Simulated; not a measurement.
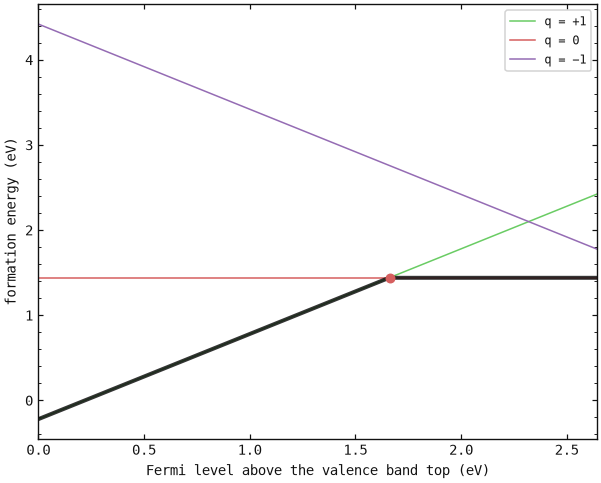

Plotted: formation energy of each charge state against the Fermi level for substitution (removed Ga, added Cr) in AlGaN₂. The thick line follows the lowest charge state; the axis spans the host's computed gap.

Structure:
```yaml
crystal:
  lattice:
    - [3.16830, 0.00000, 0.00000]
    - [0.00000, 3.16830, 0.00000]
    - [0.00000, 0.00000, 4.46310]
  atoms:
    - { symbol: Al, position: [0.50000, 0.50000, 0.50000] }
    - { symbol: Ga, position: [0.00000, 0.00000, 0.00000] }
    - { symbol: N, position: [0.50000, 0.00000, 0.73830] }
    - { symbol: N, position: [0.00000, 0.50000, 0.26170] }
```

Computed with an electronic-structure code: charge states of a point defect in a periodic supercell, each relaxed, energies over the elements' standard states with the Fermi level at the host's valence band top, point-charge and potential alignment terms added, no band filling term, levels over that top; plane waves with PAW datasets; energies extrapolated to zero smearing. Level: PBE, allowed.

host atoms in supercell 16; wave cutoff 420 eV; k mesh 3×3×3; occupations Gaussian; smearing width 0.01 eV; k shift (0, 0, 0) (mesh steps); start displacement 0 Å; defect kind substitution; removed element Ga; added element Cr; defect place (0, 0, 0) (fraction of the host cell vector); host gap 2.645 eV; static dielectric xx yy zz (9.62, 9.62, 9.67).

Q: Where do the charge transition levels lie?

A: The stable charge changes at 1.66 eV (+1/0) above the valence band top.

Q: Which charge is stable in p-type, intrinsic and n-type conditions?

A: Of the charges run, the lowest is +1 at the valence band top, +1 at mid-gap and 0 at the conduction band bottom, 2.65 eV higher.

Q: What is the formation energy at mid-gap?

A: With the Fermi level at mid-gap the formation energy is 1.1 eV against the elements' standard states.

Keep in mind: a crossing between the sampled k points may be missed; another magnetic order may lie lower; charged cell in a neutralising background; coarse k mesh; fractional moment from partly filled bands; narrow smearing for a metal; odd k mesh can miss points on the zone edge; potential alignment in doubt; small supercell; symmetry that the supercell leaves at the site kept.

Wall times with 16 atoms in the input: PBE single point, 3.3 s; PBE relaxation (3 runs), 25 to 35 s each. They ran on 4 threads of Arm Neoverse V1. Launch command of the longest: `dft run input.yaml --threads 4 --pin off --max-ram 10240MiB --backend cpu --events-out ev --progress --plain --runs-dir out`. This isn't a like-for-like benchmark. The machines were shared, and the program was a development build.
